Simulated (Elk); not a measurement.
## Energy of BAs along an even scaling of the cell

System: BAs (F-43m, 2 atoms in the cell).
Method: Kohn-Sham DFT of a periodic cell, PBEsol, APW+lo converged, no spin polarisation (Elk 11.2.3 (patched build)).

The 7 runs differ only in the geometry, by an even scaling of the cell at fixed fractional positions. The structure derives from an entry of the Crystallography Open Database.

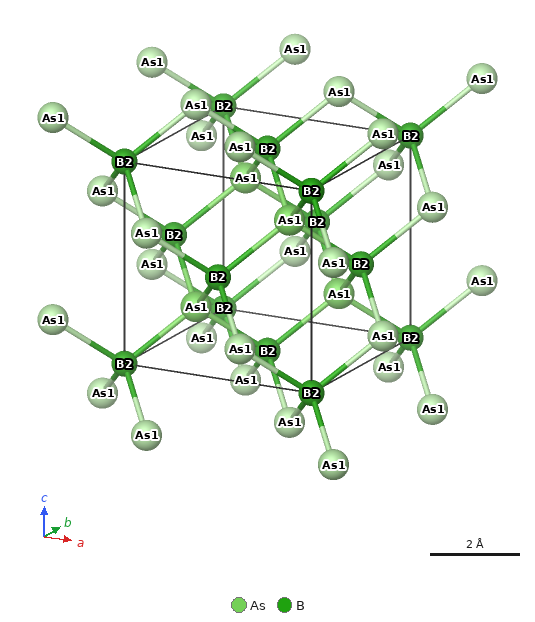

Figure 1. The structure of run 4 (ball-and-stick view of the cell 4 times as large as that of the calculation, set on its symmetry axes, seen slightly off an axis; neighbours outside the cell are drawn fainter; atoms are numbered from 1 in the order of the input). An atom can appear more than once, as a periodic image.

### Input of run 4
```
tasks
  0

xctype
  22

rgkmax
  10.0

gmaxvr
  20.0

lmaxapw
  10

lmaxo
  8

nrmtscf
  1.5

nxlo
  2

lorbcnd
  .true.

nempty
  8

epspot
  1e-06

epsengy
  1e-05

maxscl
  120

stype
  3

swidth
  0.001837466

tforce
  .true.

sppath
  './'

avec
  0.00000000000 4.51361084867 4.51361084867
  4.51361084867 0.00000000000 4.51361084867
  4.51361084867 4.51361084867 0.00000000000

atoms
  2
  'As.in'
  1
  0.7500000000 0.7500000000 0.7500000000   0.000 0.000 0.000
  'B.in'
  1
  0.0000000000 0.0000000000 0.0000000000   0.000 0.000 0.000

ngridk
  10 10 10
```

Command:
```bash
OMP_NUM_THREADS=2 elk
```

Lattice vectors (Å) and fractional positions of run 4:
```
   0.000000    2.388500    2.388500
   2.388500    0.000000    2.388500
   2.388500    2.388500    0.000000
As  0.750000  0.750000  0.750000
B   0.000000  0.000000  0.000000
```

Run 2 differs from it as follows:
```diff
-  0.00000000000 4.51361084867 4.51361084867
-  4.51361084867 0.00000000000 4.51361084867
-  4.51361084867 4.51361084867 0.00000000000
+  0.00000000000 4.45260862950 4.45260862950
+  4.45260862950 0.00000000000 4.45260862950
+  4.45260862950 4.45260862950 0.00000000000
```

### Results, with one run withheld

| run | volume per atom (Å³) | free energy per atom, from the lowest run given (meV) | gap on the mesh (eV) |
| --- | --- | --- | --- |
| 1 | 12.809 | 19.29 | 1.02 |
| 2 | 13.081 | ? | ? |
| 3 | 13.354 | 1.07 | 1.07 |
| 4 | 13.626 | 0.00 | 1.09 |
| 5 | 13.899 | 3.60 | 1.11 |
| 6 | 14.171 | 11.42 | 1.12 |
| 7 | 14.444 | 23.04 | 1.14 |

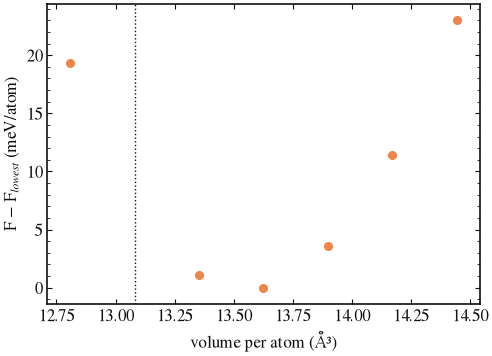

Figure 2. Free energy per atom of the runs given; the dotted line marks run 2.

Fit the runs given and predict run 2.

A cubic polynomial in V^(−2/3) (the Birch–Murnaghan form), fitted to the 6 runs given, misses them by at most 0.01 meV per atom. With x = V^(−2/3) − 0.17466 Å⁻², it reads F = 0.53317 − 1116.9 x + 4.3085e+05 x² + 1.6862e+05 x³ (meV per atom). At run 2 it gives 7.32 meV per atom, and the run itself gives 7.32. The fit has its minimum at 13.549 Å³ per atom, where V d²F/dV² gives 140 GPa: the bulk modulus at this level, since symmetry fixes the shape and the positions. The gap on the mesh goes, without turning, from 1.02 eV in run 1 to 1.14 eV in run 7; run 2 has 1.05 eV. These are gaps of this functional on this mesh, which can miss the band edges; they aren't the measured gap.

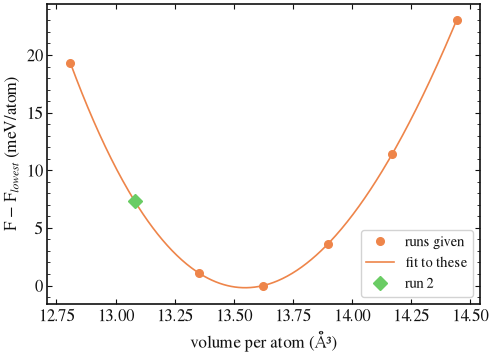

Figure 3. The fit and the withheld run.

### End of the output (run 2)
```
[...]
 interstitial                :    3.806390333
 muffin-tins (core leakage)
  species : 1 (As)
   atom 1                    :    30.75947071     (  0.1020971418E-02)
  species : 2 (B)
   atom 1                    :    3.434138957     (  0.3712191033E-03)
 total in muffin-tins        :    34.19360967
 total calculated charge     :    37.99864107
 total charge                :    38.00000000
 error                       :   0.1358932262E-02

┌──────────────────────────────┐
│ Self-consistent loop stopped │
└──────────────────────────────┘

Warning : core states of species 1 leak from the muffin-tin :   0.1020971418E-02

Warning : core states of species 2 leak from the muffin-tin :   0.3712191033E-03

Wrote STATE.OUT

Warning : forces can be off the total's slope at a low rgkmax or by a GGA

Forces :
 species :    1 (As)
  atom :    1
   Hellmann-Feynman          :     0.00000000    0.00000000   -0.00000000
   IBS                       :    -0.00000000   -0.00000000    0.00000000
   total force               :     0.00000000   -0.00000000   -0.00000000
   total magnitude           :     0.00000000
 species :    2 (B)
  atom :    1
   Hellmann-Feynman          :     0.00000000    0.00000000    0.00000000
   IBS                       :    -0.00000000   -0.00000000    0.00000000
   total force               :    -0.00000000    0.00000000    0.00000000
   total magnitude           :     0.00000000
```

Warnings of the run: core states of species 1 leak from the muffin-tin; core states of species 2 leak from the muffin-tin; forces can be off the total's slope: 2 to 8 per cent in diamond at rgkmax 7 and under, 4e-4 Ha/bohr in iron by PBE: check them with a larger rgkmax.

Run times: 7 timed runs behind this (PBEsol equation of state; inputs of 2 atoms) took 3.9 to 4.9 min of wall time each (median 4.3 min), on 2 threads of Arm Neoverse V1. The hosts were shared, so the times are rough.
